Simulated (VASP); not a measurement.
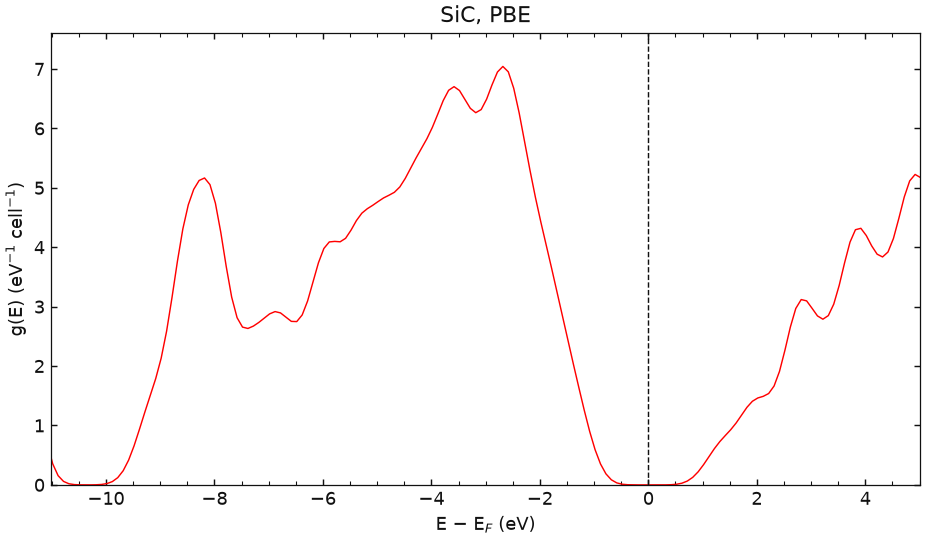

Density of states. Energies are counted from the Fermi level, put mid-gap where there is a gap. The DOS curve is built from the levels of the k mesh with Gaussians 0.55 eV wide, which also blur the band edges; ripples of that width can come from the mesh.

System: SiC, space group P6_3mc (No. 186), 12 atoms in the cell.

```cif
data_structure
_symmetry_space_group_name_H-M 'P 1'
_symmetry_Int_Tables_number 1
_cell_length_a 3.0798
_cell_length_b 3.0798
_cell_length_c 15.1117
_cell_angle_alpha 90.000
_cell_angle_beta 90.000
_cell_angle_gamma 120.000
_cell_volume 124.14
loop_
_atom_site_label
_atom_site_type_symbol
_atom_site_fract_x
_atom_site_fract_y
_atom_site_fract_z
_atom_site_occupancy
Si1 Si 0.00000 0.00000 0.12504 1
Si2 Si 0.00000 0.00000 0.62504 1
Si3 Si 0.33333 0.66667 0.29182 1
Si4 Si 0.66667 0.33333 0.79182 1
Si5 Si 0.33333 0.66667 0.95831 1
Si6 Si 0.66667 0.33333 0.45831 1
C1 C 0.00000 0.00000 0.99969 1
C2 C 0.00000 0.00000 0.49969 1
C3 C 0.33333 0.66667 0.16683 1
C4 C 0.66667 0.33333 0.66683 1
C5 C 0.33333 0.66667 0.83332 1
C6 C 0.66667 0.33333 0.33332 1
```

Method: PBE, VASP PAW PBE potentials, release 64 (Si, C), no spin polarisation, no spin-orbit coupling, 12×12×2 k mesh, 520 eV cutoff, Gaussian smearing of 0.03 eV (VASP).

Metal or insulator, going by the density of states?

There is a gap; over the k points computed it is 2.02 eV (indirect; the smallest direct gap on the k mesh is 3.12 eV).

LDA, GGA and most meta-GGA functionals understate gaps. The cell is at 3 GPa in this functional. The cell was derived from a database entry in an earlier step, so it needn't be the measured one.

Run time: the PBE band structure behind this (12 atoms in its input) took 5.4 min of wall time on 4 MPI ranks of Intel Xeon Platinum 8375C (Ice Lake). Command: `mpirun -np 4 vasp_std > vasp.out`. The host was shared with other jobs.
